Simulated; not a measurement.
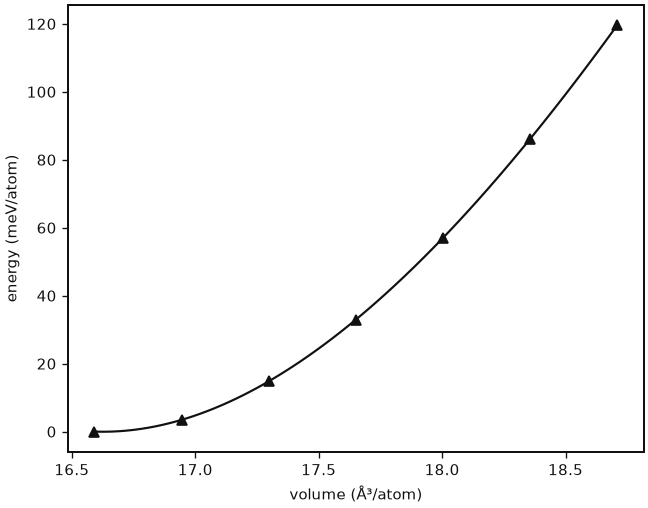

The plot gives the computed energy against volume for Au, space group Cmcm (No. 63).

The given structure:
```
CELL_PARAMETERS angstrom
1.41131 -2.55593 0.00000
1.41131 2.55593 0.00000
0.00000 0.00000 4.89317
ATOMIC_POSITIONS crystal
Au 0.33467 0.66533 0.25000
Au 0.66533 0.33467 0.75000
```

Computed with an electronic-structure code: all-electron LAPW DFT, no spin polarisation; energies at scaled volumes of the given cell, shape and fractions fixed, counted from the fit's minimum, third-order Birch-Murnaghan fit. Level: LDA.

```json
{"setting": "k mesh", "value": "11×11×6"}
{"setting": "occupations", "value": "Fermi–Dirac"}
{"setting": "smearing width", "value": "0.05 eV"}
{"setting": "potentials", "value": "all electron LAPW, scalar relativistic"}
{"setting": "program settings", "value": "basis error eV/atom 0.001"}
```

**What equilibrium volume and bulk modulus follow from the curve?**

A third-order Birch–Murnaghan fit gives V0 = 16.63 Å³/atom, B0 = 192 GPa and B′ = 5.8.

Note: the fit and the printed pressures may not fully agree, or the minimum may lie near the end of the range; spin-orbit coupling left out, heavy elements; the atomic fractions, and in a volume scan the shape, are frozen while scaling, which makes layered, chain and framework solids too stiff.

The computed values:

```
volume (Å³/atom)  energy (meV/atom)
           16.59                  0
           16.94                  4
           17.30                 15
           17.65                 33
           18.00                 57
           18.36                 86
           18.71                120
```

A run of the LDA equation of state behind this (2 atoms in its input) took 13 min of wall time on one thread of Intel Xeon at 2.5 GHz (Skylake/Cascade Lake). The host was shared, so the time is rough. The program was a development build.
